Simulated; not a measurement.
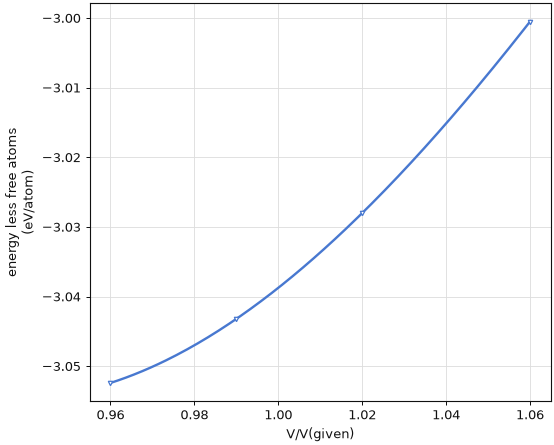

The plot gives the computed energy less free atoms against V/V(given).

How it was computed, with an electronic-structure code: periodic Kohn-Sham DFT of a crystal at fixed atoms, scaled to the stated factor times the given cell; pressure positive in compression, energy less spherical unpolarised free atoms. Level: LDA.

> For which of these solids was it computed?
A. Cu₃Pt, Pm-3m (No. 221), 12.8 Å³/atom
B. AgI, P6_3mc (No. 186), 34.1 Å³/atom
C. MgB₂, P6/mmm (No. 191), 9.7 Å³/atom

B, AgI: energy less free atoms from −3.0524 eV/atom to −3.0005 eV/atom. The others give: MgB₂, energy less free atoms from −5.7192 eV/atom to −5.6834 eV/atom; Cu₃Pt, energy less free atoms from −5.5781 eV/atom to −5.4730 eV/atom.

For AgI, limits of the calculation: no spin-orbit coupling on heavy atoms; the volumes run don't bracket the minimum of the energy, so any equilibrium value is extrapolated; the atomic fractions, and in a volume scan the shape, are frozen while scaling, which makes layered, chain and framework solids too stiff.

For Cu₃Pt, limits of the calculation: no spin-orbit coupling on heavy atoms; the volumes run don't bracket the minimum of the energy, so any equilibrium value is extrapolated.

For MgB₂, limits of the calculation: the atomic fractions, and in a volume scan the shape, are frozen while scaling, which makes layered, chain and framework solids too stiff.

Timing: 13 timed runs behind this (inputs of 3 to 4 atoms) needed 27 to 83 s of wall time each (median 64 s), on one thread of Arm Neoverse V1 or Intel Xeon Platinum 8488C (Sapphire Rapids). Launch command: `dft run input.yaml --threads 1 --pin off --max-ram 4096MiB --backend cpu --events-out ev --progress --plain --runs-dir out`. The hosts were shared, and the program was a development build.
